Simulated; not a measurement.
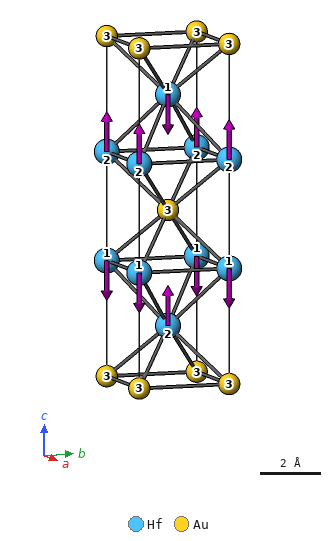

A relaxation of crystalline Hf₂Au (set up in I4/mmm). The starting structure is drawn; purple arrows show the displacements (the part carried along by the change of the cell is left out), magnified 50 times.

A ball-and-stick model of the conventional cell (2 times the calculation's cell), seen slightly off an axis. Lengths and directions refer to the drawn axes.

All numbers below come from DFT PBE, scalar-relativistic, plane waves, PAW.

The input:
```yaml
crystal:
  lattice:
    - [-1.61545, 1.61545, 5.80285]
    - [1.61545, -1.61545, 5.80285]
    - [1.61545, 1.61545, -5.80285]
  atoms:
    - { symbol: Hf, position: [0.34, 0.34, 0.0] }
    - { symbol: Hf, position: [0.66, 0.66, 0.0] }
    - { symbol: Au, position: [0.0, 0.0, 0.0] }
basis:
  ecutwfc: 420
kpoints:
  mp_grid: { grid: [18, 18, 18] }
hamiltonian:
  xc: pbe
scf:
  occupations: { method: gaussian, width: 0.1 }
output:
  forces: true
  stress: true
  eigenvalues: true
relax:
  adjacent_minimum: "off"
  f_tol: 0.005
  max_steps: 80
  cell: { stress_tol: 0.05 }
```

Atoms of which element are displaced furthest, and by how much?

Hafnium: up to 0.028 Å, against 0.000 Å for gold.

What happened in the run?

Over 3 accepted moves (5 points after the start) the energy falls by 8.9 meV per atom. Largest force component: 0.49 eV/Å at the start, 0.00073 eV/Å at the end. Pressure: 3.20 GPa at the start and −0.02 GPa at the end. The line search rejected the trial step at point 1 of the run, counted from 0. The SCF was repeated once at an unchanged geometry on a basis and grid sized afresh for the cell, which shifted the energy by 0.1 meV per atom at most. The largest moves relative to the cell, 0.028 Å, are those of Hf1 and Hf2. Hf2 goes along +c. Au stays in place. The drawn cell changes as follows: a = b 3.231 → 3.252 Å (+0.7 %), c 11.606 → 11.719 Å (+1.0 %); the volume changes by +2.3 %. Near-neighbour distances that change, for instance: Hf1–Au3 2.944 → 2.985 Å, Hf1–Hf1 3.231 → 3.252 Å, Au3–Au3 3.231 → 3.252 Å, Hf1–Hf2 3.096 → 3.083 Å. The space group stays I4/mmm (No. 139).

Cost: a run of the PBE cell relaxation behind this (3 atoms in its input) took 5.2 min on 2 threads of Arm Neoverse V1, with a peak memory of 1.1 GiB. Command: `dft run input.yaml --threads 2 --pin off --max-ram 5120MiB --backend cpu --events-out ev --progress --plain --runs-dir out`. The host was shared with other jobs. The program was a development build.
